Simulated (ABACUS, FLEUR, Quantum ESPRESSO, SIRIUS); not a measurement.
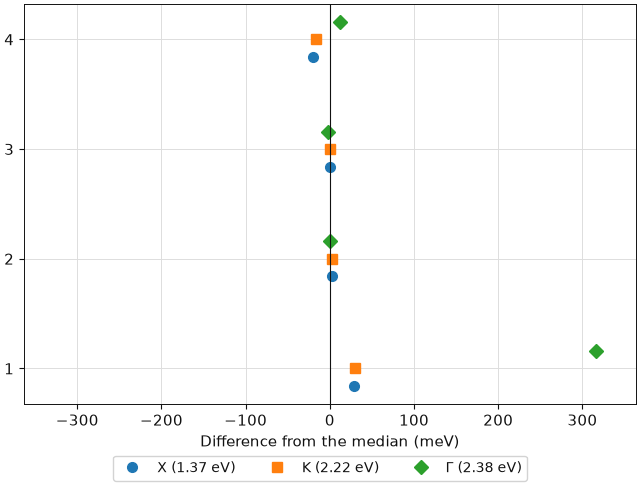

Lowest conduction level at each named k point, counted from the valence-band top at Γ, for zincblende AlAs, space group F-43m, 2 atoms in the primitive cell, volume scaled by a factor 0.96; cubic a = 5.584 Å. Four programs ran PBE (no spin polarisation, no spin-orbit coupling) on the same cell and 8×8×8 k mesh. The plot shows each result less the median of the plane-wave and all-electron runs, which the legend gives.

**The programs are ABACUS LCAO, FLEUR, Quantum ESPRESSO and SIRIUS LAPW. Which number lies farthest out, and which program is it likely to be?**

Number 1, off by +316 meV at Γ; it is ABACUS LCAO (local basis). The numbers: 1 ABACUS LCAO; 2 SIRIUS LAPW; 3 FLEUR; 4 Quantum ESPRESSO.

The plane-wave and all-electron programs (SIRIUS LAPW, Quantum ESPRESSO and FLEUR) agree within 23 meV at these points. ABACUS LCAO departs by up to +316 meV (at Γ).

```
         program          kind  valence electrons  X (eV)  K (eV)  Γ (eV)
     ABACUS LCAO   local basis                 18   1.398   2.251   2.699
     SIRIUS LAPW  all-electron                  –   1.373   2.224   2.383
           FLEUR  all-electron                  –   1.370   2.221   2.380
Quantum ESPRESSO   plane waves                  8   1.350   2.204   2.395
```

Settings. PseudoDojo NC SR 0.4.1 PBE standard, DZP LCAO (the cutoffs set its grid) basis, Fermi-Dirac smearing of 0.05 eV (ABACUS). all-electron FP-LAPW, Fermi-Dirac smearing of 0.05 eV (SIRIUS). all-electron, Fermi-Dirac smearing of 0.05 eV (FLEUR MaX-R8.1 (later development tree)). SSSP 1.3 efficiency PBE, 748 eV cutoff, Fermi-Dirac smearing of 0.05 eV (Quantum ESPRESSO 7.5).

Spin-orbit coupling is left out, which matters for As. LDA, GGA and most meta-GGA functionals understate gaps. ABACUS LCAO: the atomic orbitals were generated for these runs and aren't a published set. ABACUS LCAO: the basis of atomic orbitals isn't converged, which shifts gaps and empty levels.

Wall times with 2 atoms in the input: PBE single point in Quantum ESPRESSO, 18 s on one thread. Time covers all that its run computed. The hosts were shared, so the times are rough.
